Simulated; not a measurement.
Consider SrCuO2.

```yaml
crystal:
  lattice:
    - [3.57400, 0.00000, 0.00000]
    - [1.78700, 8.16600, 0.00000]
    - [0.00000, 0.00000, 7.82200]
  atoms:
    - { symbol: Sr, position: [0.66860, 0.66280, 0.12500] }
    - { symbol: Sr, position: [0.66860, 0.66280, 0.62500] }
    - { symbol: Sr, position: [0.33140, 0.33720, 0.37500] }
    - { symbol: Sr, position: [0.33140, 0.33720, 0.87500] }
    - { symbol: Cu, position: [0.93900, 0.12200, 0.12500] }
    - { symbol: Cu, position: [0.93900, 0.12200, 0.62500] }
    - { symbol: Cu, position: [0.06100, 0.87800, 0.37500] }
    - { symbol: Cu, position: [0.06100, 0.87800, 0.87500] }
    - { symbol: O, position: [0.05500, 0.89000, 0.12500] }
    - { symbol: O, position: [0.05500, 0.89000, 0.62500] }
    - { symbol: O, position: [0.94500, 0.11000, 0.37500] }
    - { symbol: O, position: [0.94500, 0.11000, 0.87500] }
    - { symbol: O, position: [0.82200, 0.35600, 0.12500] }
    - { symbol: O, position: [0.82200, 0.35600, 0.62500] }
    - { symbol: O, position: [0.17800, 0.64400, 0.37500] }
    - { symbol: O, position: [0.17800, 0.64400, 0.87500] }
```

Space group Cmcm; computed pressure about −2 GPa in this cell; spin-polarised.

These are results of DFT PBEsol, scalar-relativistic, plane waves, PAW, not measurements.

Predict the valence pseudo-density and electron localisation function between the atoms.

Cu–O (1.91 Å): the density is about 0.75 e/Å³ at the midpoint; the ELF peaks at about 0.80 in the valence shell of O, 0.6 Å from its nucleus, and is about 0.25 at the midpoint: no shared electron pair shows on this line.
Sr–O (2.51 Å): ρ at the midpoint is about 0.25 e/Å³; the ELF is about 0.10 at the midpoint (a closed-shell, largely ionic contact).
Sr–O (2.58 Å): the density is about 0.22 e/Å³ at the midpoint; the ELF is about 0.10 at the midpoint: a closed-shell, largely ionic contact.

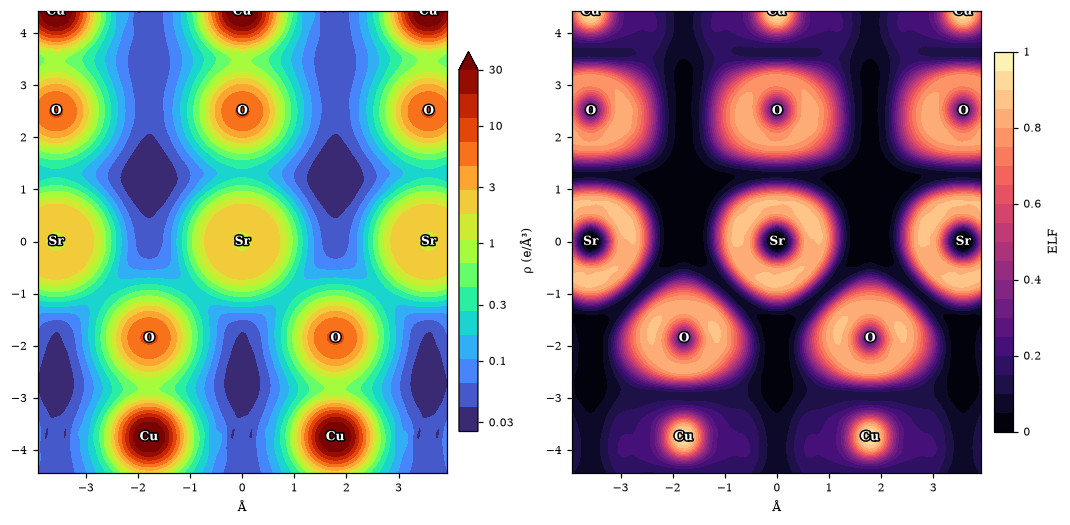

Computed valence pseudo-density and electron localisation function on the (001) plane of the calculation cell, in this order. 

The density is the valence pseudo-density of a PAW calculation; it isn't the true density close to the nuclei.

Run time: the PBEsol single point behind this (16 atoms in its input) took 2.8 min on 2 threads of Arm Neoverse V1, with a peak memory of 1.8 GiB. Launch command: `dft run input.yaml --threads 2 --pin off --max-ram 6144MiB --backend cpu --events-out ev --progress --plain --runs-dir out`. The host was shared with other jobs. The program was a development build.
